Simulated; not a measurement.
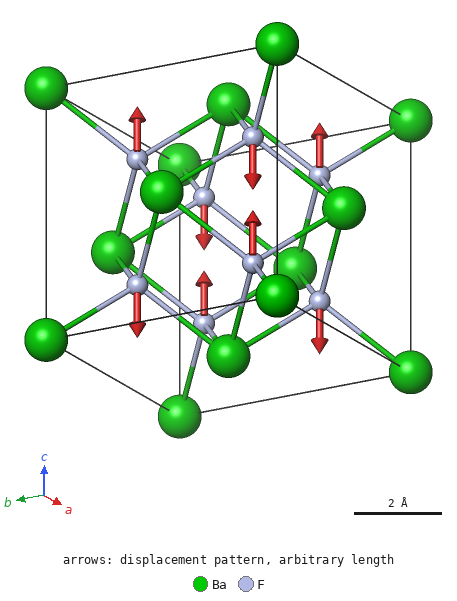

Lattice vibrations of solid BaF2, space group Fm-3m (No. 225), at the zone centre. The optical levels lie at 180 (×3), 241 (×3) cm⁻¹. One mode is drawn. The red arrows are the displacements of the atoms (eigenvector over the root of the mass), of arbitrary overall length and sign. The picture is a ball-and-stick view of the conventional cell (4 times the calculation's cell), seen from a free direction. Lengths and directions refer to the drawn axes.

Theory: DFT PBEsol, scalar-relativistic, plane waves, PAW. Set-up: plane-wave cutoff 420 eV; k-point mesh 6 × 6 × 6; occupations gaussian; smearing width 0.05 eV; no spin polarisation.

Frequencies are those without the non-analytic (LO–TO) term.

Question: To which level does it belong?

Answer: The level at 241 cm⁻¹. This is the T₂g mode (triply degenerate; one member of the set is drawn), the highest optical level, Raman-active by symmetry. The Ba atoms stay at rest; atoms of one kind move against one another, with no net shift of their sublattice.

Timing: the PBEsol phonon run behind this took 4 s (wall time) on 2 threads of Arm Neoverse V2, with a peak memory of 0.37 GiB. Launch command: `dft run input.yaml --threads 2 --pin off --max-ram 5120MiB --backend cpu --events-out ev --progress --plain --runs-dir out`. The host was shared, and the program was a development build.
